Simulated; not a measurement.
## Run report: PtSe2, single-point calculation (part 1 of 2)

PtSe2 (P-3m1, 3 atoms in the cell), computed with DFT PBEsol+U+J, spin-orbit coupling, plane waves, PAW, U = 2 eV, J = 0.7 eV on Pt atom 1 d.

The structure derives from an entry of the Crystallography Open Database. It belongs to a series of runs on one base structure; here: natural orbitals of the symmetric run, filled by rank. Figures and captions count atoms from 1; the log counts them from 0 in places.

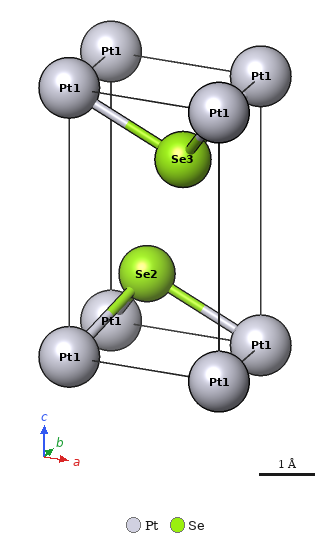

*The structure (ball-and-stick view of the cell of the calculation, seen slightly off an axis; atoms are numbered from 1 in the order of the input).*

Near neighbours in the crystal (not all of them lie inside the picture): Pt has 6 Se at 2.49 Å; Se has 3 Pt at 2.49 Å.

Summary:

- outcome: converged
- space group (tolerance 0.01 Å): P-3m1 (164)
- electrons treated: 50
- free energy: −23267.0877 eV
- Fermi energy: 13.159 eV
- gap on the k-point mesh: none (metallic)
- net moment of the cell: 0.00 μB
- integrated absolute moment: 0.00 μB
- pressure: 2.26 GPa
- largest force (length of the vector): 0.363 eV/Å
- hardware: 4 threads of Arm Neoverse V2, 24 GiB of memory available, shared host
- wall time: 38 s (CPU time 2.5 min)
- peak memory: 0.94 GiB

Notes:

The program warns: starting moments were lost or changed; the typed occupations were not kept; the SCF threshold is looser than advised for the printed stress.

The input:
```yaml
crystal:
  lattice:
    - [3.72400029, 0.0, 0.0]
    - [-1.86200015, 3.22507886, 0.0]
    - [0.0, 0.0, 5.06199958]
  atoms:
    - { symbol: Pt, position: [0.0, 0.0, 0.0], spin: 4.0, spin_axis: [1.0, 0.0, 0.0] }
    - { symbol: Se, position: [0.3333333333, 0.6666666667, 0.25] }
    - { symbol: Se, position: [0.6666666667, 0.3333333333, 0.75] }
basis:
  ecutwfc: 420
  ecutrho_ratio: 4
kpoints:
  mp_grid: { grid: [6, 6, 4] }
hamiltonian:
  xc: pbesol
  hubbard:
    sites:
      - { site: 0, l: d, u: 2.0, j: 0.7, starting_ns: [{ occupation_matrix: s0 }] }
    occupation_matrices:
      s0:
        spinor_matrix:
          - [[0.63197, 0.0], [0.0, 0.0], [-0.12203, -0.05672], [0.16547, 0.02846], [0.0, 0.0], [0.33803, 0.0], [0.0, 0.0], [0.12203, 0.05672], [-0.16547, -0.02846], [0.0, 0.0]]
          - [[0.0, 0.0], [0.495, 0.0], [0.0, 0.0], [0.0, 0.0], [0.0, 0.0], [0.0, 0.0], [0.475, 0.0], [0.0, 0.0], [0.0, 0.0], [0.0, 0.0]]
          - [[-0.12203, 0.05672], [0.0, 0.0], [0.62721, 0.0], [-0.15921, 0.04317], [0.0, 0.0], [0.12203, -0.05672], [0.0, 0.0], [0.34279, 0.0], [0.15921, -0.04317], [0.0, 0.0]]
          - [[0.16547, -0.02846], [0.0, 0.0], [-0.15921, -0.04317], [0.70082, 0.0], [0.0, 0.0], [-0.16547, 0.02846], [0.0, 0.0], [0.15921, 0.04317], [0.26918, 0.0], [0.0, 0.0]]
          - [[0.0, 0.0], [0.0, 0.0], [0.0, 0.0], [0.0, 0.0], [0.495, 0.0], [0.0, 0.0], [0.0, 0.0], [0.0, 0.0], [0.0, 0.0], [0.475, 0.0]]
          - [[0.33803, 0.0], [0.0, 0.0], [0.12203, 0.05672], [-0.16547, -0.02846], [0.0, 0.0], [0.63197, 0.0], [0.0, 0.0], [-0.12203, -0.05672], [0.16547, 0.02846], [0.0, 0.0]]
          - [[0.0, 0.0], [0.475, 0.0], [0.0, 0.0], [0.0, 0.0], [0.0, 0.0], [0.0, 0.0], [0.495, 0.0], [0.0, 0.0], [0.0, 0.0], [0.0, 0.0]]
          - [[0.12203, -0.05672], [0.0, 0.0], [0.34279, 0.0], [0.15921, -0.04317], [0.0, 0.0], [-0.12203, 0.05672], [0.0, 0.0], [0.62721, 0.0], [-0.15921, 0.04317], [0.0, 0.0]]
          - [[-0.16547, 0.02846], [0.0, 0.0], [0.15921, 0.04317], [0.26918, 0.0], [0.0, 0.0], [0.16547, -0.02846], [0.0, 0.0], [-0.15921, -0.04317], [0.70082, 0.0], [0.0, 0.0]]
          - [[0.0, 0.0], [0.0, 0.0], [0.0, 0.0], [0.0, 0.0], [0.475, 0.0], [0.0, 0.0], [0.0, 0.0], [0.0, 0.0], [0.0, 0.0], [0.495, 0.0]]
    ns_hold: { iters: 10 }
scf:
  occupations: { method: gaussian, width: 0.05 }
  lower_state_search: "off"
  max_iter: 150
output:
  forces: true
  stress: true
  eigenvalues: true
  populations: true
  hubbard: { sites: [{ site: 0, l: d }] }
  write_density: true
  write_potential: true
  elf: true
  volumetric_format: npy
magnetization:
  noncollinear: true
  spin_orbit: true
```

Run as:
```bash
dft run input.yaml --threads 4 --pin off --max-ram 6144MiB --backend cpu --events-out ev --progress --plain --runs-dir out
```

Log:
```
Warning: output.stress: scf.convergence.dr2_threshold = 1e-7 eV (the SCF's general default) is looser than the 3e-10 eV advised for a printed stress (1e-10 eV for each atom of the cell: 3). What an SCF threshold leaves in a stress goes as its square root, and in the free energy as the threshold itself, and one threshold admits the most on a small cell: of the crystals measured, under no hybrid functional and no lock of the moments, on runs that ended without the residual-converged pass, on stresses that held no estimate of that error, the worst erred by over 100 MPa in a component at 1e-7 eV an atom and by under 5 at 1e-10. Set scf.convergence.dr2_threshold to 3e-10 eV or tighter. The threshold is an SCF's pass mark: one that does not reach it within its budget of iterations ends unconverged, or closes short of it on a stop that the run arms, and scf.convergence.dr2_threshold's page says what that costs each kind of run
Pt: projections on atomic orbitals take those of the free atom [Kr 4d10 4f14] 5s2 5p6 5d9 6s1, of charge +0.00 (hamiltonian.pseudopotentials.projection_atoms); the dataset's partial waves leave at most 4.2e-6 of an orbital's norm unspanned inside its sphere
Se: projections on atomic orbitals take those of the free atom [Ar] 3d10 4s2 4p4, of charge +0.00 (hamiltonian.pseudopotentials.projection_atoms); the dataset's partial waves leave at most 1.8e-9 of an orbital's norm unspanned inside its sphere
Engine: dft, aarch64-unknown-linux-gnu
Pseudopotentials: kind: paw_fr
Pseudopotential: Pt, paw_fr, valence charge 18, recommended cutoff 420 eV (normal), Pt.paw#standard-fr
Pseudopotential: Se, paw_fr, valence charge 16, recommended cutoff 420 eV (normal), Se.paw#standard-fr
Functional definition: PBEsol
  exchange = pbesol_x
  correlation = pbesol_c
Crystal: 3 atoms, lattice volume = 60.796 Å³
Basis set: ecut = 420 eV, 1205 PW (Γ), exchange–correlation on 50×50×72 points (8 copies of the dense FFT grid, shifted against one another)
Bands: 60, of which v1, the nominal top of the filled ones, is band 50 counted from 1 (49 counted from 0)
Symmetry: 4 space group operations
Magnetic group: BNS 12.58 (UNI 65), of the structure as read, at distance tolerance 3.9e-5 Å
k-points: 47 of 144
Projection manifold: j_resolved (fully-relativistic pseudo-atomic orbitals)
Non-local potential: Pt, projectors of the file, l = 0: 3, l = 1: 4, l = 2: 4, l = 3: 2
Non-local potential: Se, projectors of the file, l = 0: 2, l = 1: 4, l = 2: 6, l = 3: 2
PAW form: soft (Blöchl's): semilocal exchange-correlation on the pseudo side does not see the compensation charge
PAW frozen core: Pt, regenerated for the run's functional, and the local potential with it (the file was generated under x = pbe(κ = 0.804, μ = 0.2195149727645171), c = pbe(β = 0.06672455060314922))
PAW frozen core: Se, regenerated for the run's functional, and the local potential with it (the file was generated under x = pbe(κ = 0.804, μ = 0.2195149727645171), c = pbe(β = 0.06672455060314922))
PAW one-centre angular grid: Pt, 590 points (default); XC on 64 Gauss nodes
PAW one-centre angular grid: Se, 590 points (default); XC on 96 Gauss nodes
Initial density: superposition of atomic densities (chi_scale 0.1, normalization cell)
Starting moments: Σ|m| = 4 μB on 1 of 3 sites
Initial wavefunctions: pseudopotential atomic-orbital guess
Functional: x = pbesol(κ = 0.804, μ = 0.12345679012345678), c = pbesol(β = 0.046)
```
